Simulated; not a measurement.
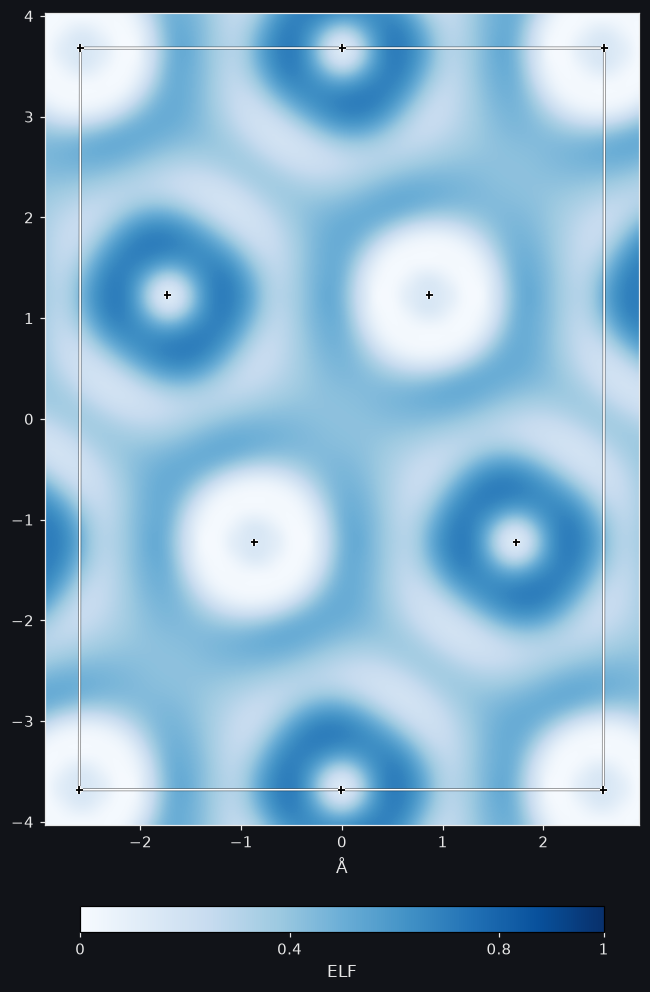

The electron localisation function on a plane through atoms (crosses mark nuclei in the plane).

Level of theory: DFT PBE, scalar-relativistic, plane waves, PAW.

Candidates:
A. AlCo, a = 5.70 Å, b = 5.70 Å, c = 2.85 Å, α = 90.00°, β = 90.00°, γ = 90.00°. Space group Cmmm; a cell that goes back to a database of computed crystals (as listed there, or changed since), not necessarily the ambient phase; not relaxed (largest force 0.6 eV/Å); computed without spin polarisation.
B. ZrB, a = 4.90 Å, b = 4.90 Å, c = 4.90 Å, α = 90.00°, β = 90.00°, γ = 90.00°. Space group Fm-3m; computed without spin polarisation.
C. AlRu, a = 5.20 Å, b = 5.20 Å, c = 6.72 Å, α = 75.05°, β = 75.05°, γ = 70.40°. Space group Pm-3m; a cell that goes back to a database of computed crystals (as listed there, or changed since), not necessarily the ambient phase; computed without spin polarisation.

Q: Which system is this?

A: Candidate C: AlRu on the (011) plane of the calculation cell, which holds Al and Ru. Al–Ru (2.60 Å): the ELF is about 0.40 at the midpoint.

Wall-clock times: PBE single point (2 runs, 2 to 4 atoms), 14 to 55 s each on 1 to 2 threads; PBE cell relaxation (12 atoms), 41 s on 2 threads. They ran on various AMD EPYC processors. The times give a sense of scale, and aren't a controlled comparison. The hosts were shared with other jobs. The program was a development build.
